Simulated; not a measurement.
System: Ni₂Ge, space group P6_3/mmc (No. 194).

Structure:
```xyz
6
Lattice="3.9781 0.0000 0.0000 -1.9891 3.4452 0.0000 0.0000 0.0000 5.0374" Properties=species:S:1:pos:R:3 pbc="T T T"
Ni    1.9891    1.1484    1.2593
Ni    0.0000    2.2968    3.7780
Ni    0.0000    0.0000    0.0000
Ni    0.0000    0.0000    2.5187
Ge    1.9891    1.1484    3.7780
Ge    0.0000    2.2968    1.2593
```

Displacement pattern for amplitude 1 (x, y, z for each atom, in the order of the cell):
| atom | x | y | z |
| --- | --- | --- | --- |
| Ni1 | 0.00 | 0.00 | −1.00 |
| Ni2 | 0.00 | 0.00 | 1.00 |
| Ni3 | 0.00 | 0.00 | 0.00 |
| Ni4 | 0.00 | 0.00 | 0.00 |
| Ge5 | 0.00 | 0.00 | −0.86 |
| Ge6 | 0.00 | 0.00 | 0.86 |

Computed with an electronic-structure code: a normal mode of the cell frozen into a crystal at growing amplitude, by plane-wave density functional theory with PAW datasets, free energies less that of the undisturbed cell; scalar-relativistic. Level: r2SCAN, no spin polarisation.

| setting | value |
| --- | --- |
| wave cutoff | 500 eV |
| k mesh | 12×12×10 |
| occupations | Gaussian |
| smearing width | 0.15 eV |
| k shift | (0, 0, 0) (mesh steps) |
| start | relaxed |

The points at mode amplitude −0.225, −0.075, 0.15 and 0.3 follow from computed ones by symmetry.

Predict the energy change against mode amplitude. The mode amplitude takes the values −0.3000, −0.2250, −0.1500, −0.0750, 0.0000, 0.0375, 0.0750, 0.1125, 0.1500, 0.1875, 0.2250, 0.2625, 0.3000 Å.

The energy rises on both sides of the starting structure, which is therefore the lowest of these points. The energy change is 355.0 meV/cell at mode amplitude −0.3000 Å and 355.0 meV/cell at 0.3000 Å; the lowest computed point is at mode amplitude 0.0000 Å (0.0 meV/cell). The harmonic force constant k (E = k x²/2 near the start) is 7.93 eV/Å². The phonon wavenumber is 98.1 cm⁻¹.

| mode amplitude, largest move (Å) | energy change (meV/cell) |
| --- | --- |
| −0.3000 | 355.0 |
| −0.2250 | 200.4 |
| −0.1500 | 89.1 |
| −0.0750 | 22.3 |
| 0.0000 | 0.0 |
| 0.0375 | 5.6 |
| 0.0750 | 22.3 |
| 0.1125 | 50.2 |
| 0.1500 | 89.1 |
| 0.1875 | 139.2 |
| 0.2250 | 200.4 |
| 0.2625 | 272.4 |
| 0.3000 | 355.0 |

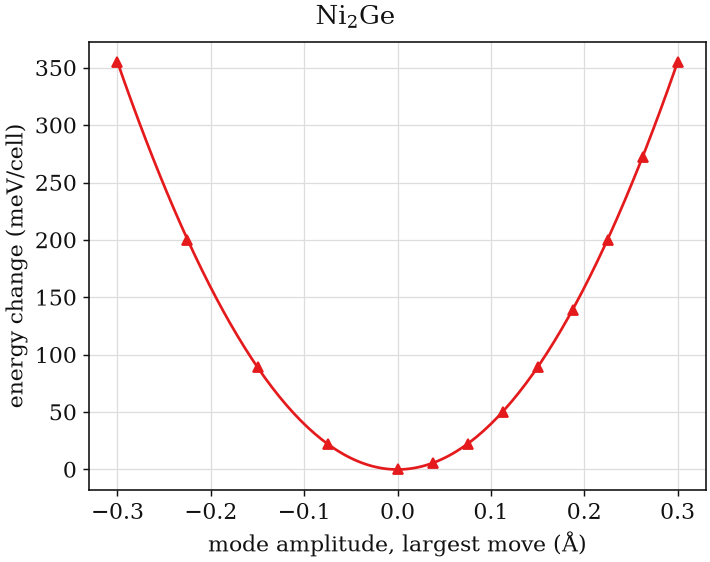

Limits of the calculation: no spin polarisation, a magnetic state may lie lower.

Run times: 9 of the runs behind this (r2SCAN single point; inputs of 6 atoms) took 32 to 70 s of wall time each (median 39 s), on 1 to 2 threads of Intel Xeon Platinum 8259CL (Skylake/Cascade Lake) or virtual AMD Turin (Zen 5). Launch command of the longest: `dft run input.yaml --threads 1 --pin off --max-ram 2560MiB --backend cpu --events-out ev --progress --plain --runs-dir out`. The hosts were shared, so the times are rough. The program was a development build.
